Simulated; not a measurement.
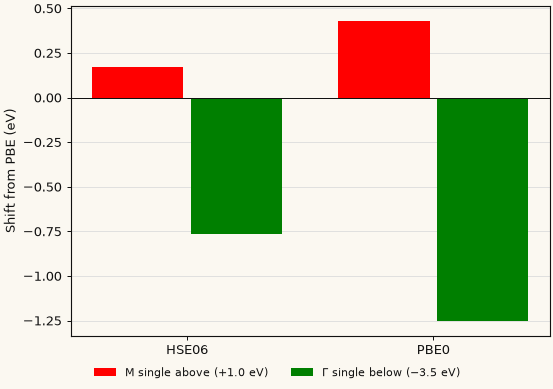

Levels near the Fermi level of hcp Li, space group P6_3/mmc (No. 194), 2 atoms in the cell (a = 3.111 Å, c = 5.093 Å (hexagonal axes)), a metal, by three methods on one cell, as shifts from PBE. Each level is counted from the Fermi level of its run and named by k point, degeneracy (spin aside) and side; the legend gives its PBE energy.

Q: Which method departs most from PBE, and how?

A: PBE0: it moves M single above by +0.43 eV and Γ single below by −1.25 eV. Exact exchange pushes filled levels down from the Fermi level and so widens the occupied bands.

| method | M single above (eV) | Γ single below (eV) |
| --- | --- | --- |
| PBE | 0.99 | −3.49 |
| HSE06 | 1.16 | −4.26 |
| PBE0 | 1.43 | −4.74 |

Settings. PBE: built-in PAW, 10×10×5 k mesh, 420 eV cutoff, Fermi-Dirac smearing of 0.05 eV. HSE06: built-in PAW, 6×6×3 k mesh in the self-consistent step, 420 eV cutoff, Fermi-Dirac smearing of 0.05 eV. PBE0: built-in PAW, 6×6×3 k mesh in the self-consistent step, 420 eV cutoff, Fermi-Dirac smearing of 0.05 eV. No run carries moments or holds spin-orbit coupling.

This isn't the form of Li at room conditions, which is bcc. HSE06 and PBE0: the k mesh is coarse, so the values aren't converged, least of all with exact exchange. HSE06 and PBE0: the PAW data sets were made with another functional. PBE: the k mesh is thin for a metal, so its Fermi level is uncertain. PBE0: unscreened exact exchange wrongly thins out the states at the Fermi level of a metal. The meshes or smearings differ, which moves the Fermi levels.

Timing: 3 timed runs behind this (inputs of 2 atoms) took 0.44 to 5 s of wall time each, on 2 threads of AMD EPYC 9R14 (Zen 4) or Arm Neoverse V2. For example: PBE single point, 0.44 s. Launch command of the longest: `dft run input.yaml --threads 2 --pin off --max-ram 5632MiB --backend cpu --events-out ev --progress --plain --runs-dir out`. The hosts were shared, so the times are rough. The program was a development build.
